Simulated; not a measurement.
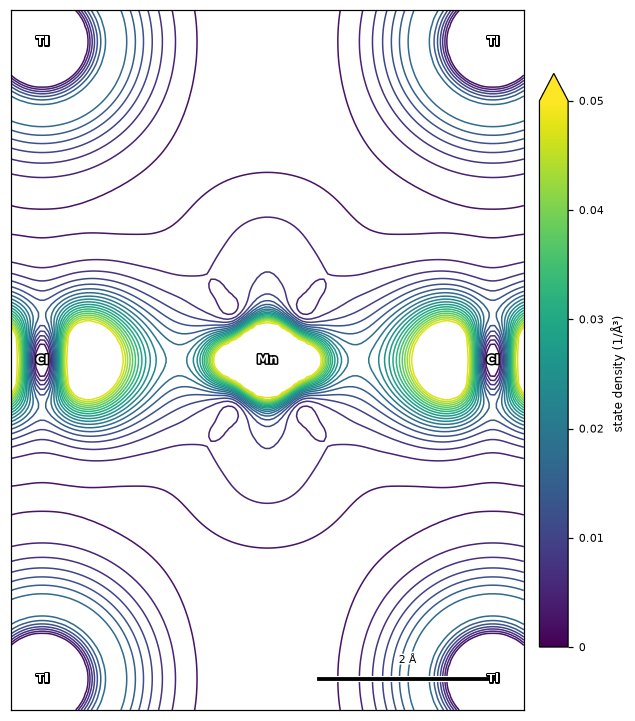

*MnTlCl3. Density of the Kohn–Sham states from −6.6 to −4.4 eV about the valence-band maximum (the lower third of the upper valence band), scaled to one electron a cell: a map on the (110) plane of the conventional cell.*

Space group Pm-3m; spin-polarised. Net moment 5.0 μB in the 5-atom cell of the calculation; other magnetic orders weren't tried. Spin-orbit coupling, left out here, splits and shifts the levels of such heavy elements, by tenths of an eV up to several eV. The cell comes from a database of computed structures, not from a measurement.

The calculation used DFT PBE, scalar-relativistic, plane waves, PAW.

Core electrons are frozen (PAW), so the fields are smoothed inside the atomic spheres.

```
Mn Tl Cl
1.0
     5.06927    0.00000    0.00000
     0.00000    5.06927    0.00000
     0.00000    0.00000    5.06927
Mn Tl Cl
1 1 3
Direct
  0.50000 0.50000 0.50000
  0.00000 0.00000 0.00000
  0.00000 0.50000 0.50000
  0.50000 0.50000 0.00000
  0.50000 0.00000 0.50000
```

Question: What is the character of these states?

Answer: Löwdin projections on the PAW files' atomic orbitals give Cl 3p (60 %), Tl 6s (20 %) and Mn 3d (10 %).
- In space (atomic cells sized by Bader volumes) the density divides as Cl about 70 %, Tl about 20 % and Mn about 10 %.
- Its net spin polarisation is +27 % (up less down).

Of two timed runs behind this (inputs of 5 atoms), the shorter took 10 s of wall time and the longer 35 s, on 2 threads of Arm Neoverse N1. Launch command: `dft run input.yaml --threads 2 --pin off --max-ram 4096MiB --backend cpu --events-out ev --progress --plain --runs-dir out`. The hosts were shared, and the program was a development build.
